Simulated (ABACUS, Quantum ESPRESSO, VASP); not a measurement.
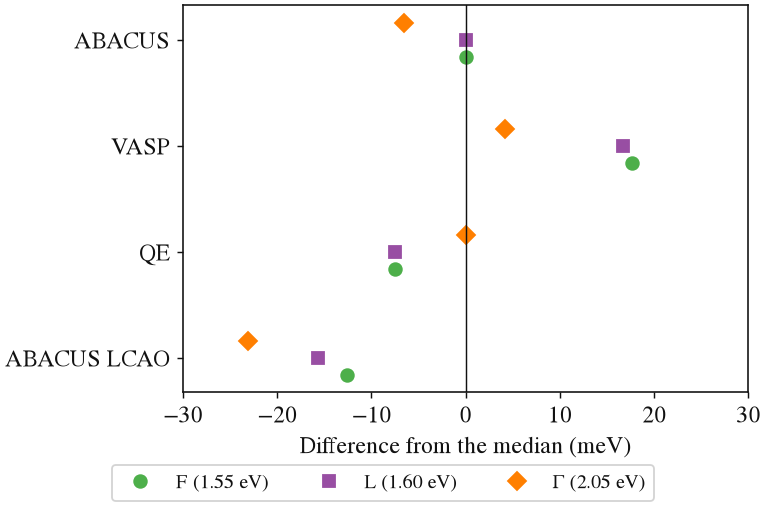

Lowest conduction level at each named k point, counted from the valence-band top at Z, for MoS$_{2}$, space group R3m, 3 atoms in the primitive cell; a = 3.139 Å, c = 18.326 Å (hexagonal axes). Four runs by three programs used PBE (no spin polarisation, no spin-orbit coupling) on the same cell and 10×10×10 k mesh. The plot shows each result less the median of the plane-wave runs, which the legend gives. In reduced coordinates of the cell that was run, F is (0.5, 0.5, 0), L is (0.5, 0, 0) and Z is (0.5, 0.5, 0.5). The cell is at 9 GPa in Quantum ESPRESSO. The smallest gap over all k points computed is less than these values: 0.94 eV in Quantum ESPRESSO, from the valence top at Z to the conduction bottom at a point off the named ones.

> How well do the programs agree?

The plane-wave programs (Quantum ESPRESSO, VASP and ABACUS) agree within 26 meV at these points. ABACUS LCAO departs by up to −23 meV (at Γ).

| program | kind | valence electrons | F (eV) | L (eV) | Γ (eV) |
| --- | --- | --- | --- | --- | --- |
| ABACUS LCAO | local basis | 26 | 1.538 | 1.583 | 2.022 |
| Quantum ESPRESSO | plane waves | 26 | 1.544 | 1.592 | 2.046 |
| VASP | plane waves | 26 | 1.569 | 1.616 | 2.050 |
| ABACUS | plane waves | 26 | 1.551 | 1.599 | 2.039 |

Settings. PseudoDojo NC SR 0.4.1 PBE standard, DZP LCAO (the cutoffs set its grid) basis, Fermi-Dirac smearing of 0.05 eV (ABACUS 3.10.1). SSSP 1.3 efficiency PBE, 816 eV cutoff, Fermi-Dirac smearing of 0.05 eV (Quantum ESPRESSO). VASP PAW PBE potentials, release 64 (Mo_sv, S), 520 eV cutoff, Fermi-Dirac smearing of 0.05 eV (VASP 6.6.1). PseudoDojo NC SR 0.4.1 PBE standard, 1102 eV cutoff, Fermi-Dirac smearing of 0.05 eV (ABACUS 3.10.1).

Spin-orbit coupling is left out, which matters for Mo. LDA, GGA and most meta-GGA functionals understate gaps. ABACUS LCAO: the atomic orbitals were generated for these runs and aren't a published set. ABACUS LCAO: the basis of atomic orbitals isn't converged, which shifts gaps and empty levels.

Wall-clock times with 3 atoms in the input, where recorded: PBE equation of state in ABACUS (2 runs), 27 s to 2.1 min each on 4 MPI ranks. They ran on various Intel Xeon processors. The hosts were shared with other jobs. The version of Quantum ESPRESSO was 7.5.
